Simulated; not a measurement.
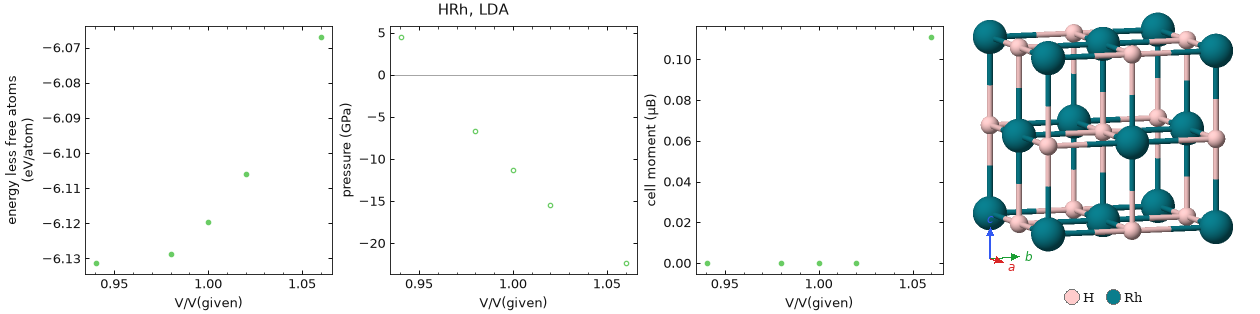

**Figure.** Energy less free atoms, pressure and cell moment against V/V(given) for HRh, space group Fm-3m (No. 225). The conventional cell is drawn beside the plot.

V(given) is 8.15 Å³/atom.

The energy less free atoms rises from −6.1313 eV/atom at V/V(given) 0.941 to −6.0670 eV/atom at 1.060. The pressure falls from 4.5 GPa at V/V(given) 0.941 to −22.4 GPa at 1.060, and changes sign near 0.956. The cell moment rises from 0.000 μB at V/V(given) 0.941 to 0.111 μB at 1.060. The volume at zero pressure from a fit of the pressures is 7.79 Å³/atom. The bulk modulus from that fit is 275 GPa.

How it was computed, with an electronic-structure code: periodic Kohn-Sham DFT of a crystal at fixed atoms, scaled to the stated factor times the given cell; pressure positive in compression, energy less spherical unpolarised free atoms. Level: LDA, collinear spin.

- method: all-electron LAPW
- relativity: scalar
- k mesh: 17×17×17
- occupations: Fermi–Dirac
- smearing width: 0.03 eV
- basis error target: 1 (meV/atom)
- nucleus: Gaussian

The given structure:
```cif
data_structure
_symmetry_space_group_name_H-M 'P 1'
_symmetry_Int_Tables_number 1
_cell_length_a 2.8461
_cell_length_b 2.8461
_cell_length_c 2.8461
_cell_angle_alpha 60.000
_cell_angle_beta 60.000
_cell_angle_gamma 60.000
_cell_volume 16.30
loop_
_atom_site_label
_atom_site_type_symbol
_atom_site_fract_x
_atom_site_fract_y
_atom_site_fract_z
_atom_site_occupancy
H1 H 0.50000 0.50000 0.50000 1
Rh1 Rh 0.00000 0.00000 0.00000 1
```

Input of one of the runs behind the figure:
```
crystal:
  lattice:
    - [0.0, 2.0124788818, 2.0124788818]
    - [2.0124788818, 0.0, 2.0124788818]
    - [2.0124788818, 2.0124788818, 0.0]
  atoms:
    - { symbol: H, position: [0.5, 0.5, 0.5] }
    - { symbol: Rh, position: [0.0, 0.0, 0.0], spin: -1.0 }
magnetization:
  spin_polarized: true
kpoints:
  mp_grid: { grid: [17, 17, 17] }
  band_path:
    path:
      - [0.0, 0.0, 0.0]
      - [0.5, 0.0, 0.5]
      - [0.625, 0.25, 0.625]
      - [0.375, 0.375, 0.75]
      - [0.0, 0.0, 0.0]
      - [0.5, 0.5, 0.5]
      - [0.5, 0.25, 0.75]
      - [0.5, 0.0, 0.5]
    npoints: 14
scf:
  occupations: { method: fermi_dirac, width: 0.03 }
hamiltonian:
  xc: lda
  pseudopotentials: { kind: all_electron, lapw: { basis_error: 0.001 } }
output:
  forces: true
  stress: true
  eigenvalues: true
  populations: true
  dos: { projected: true, de: 0.2, e_range: [-14, 8] }
```

Launched with:
```bash
dft run input.yaml --threads 1 --pin off --max-ram 3072MiB --backend cpu --events-out ev --progress --plain --runs-dir out
```

Run times: 5 timed runs behind this (inputs of 2 atoms) took 42 to 51 s of wall time each (median 46 s), on one thread of Arm Neoverse V1. The hosts were shared, and the program was a development build.
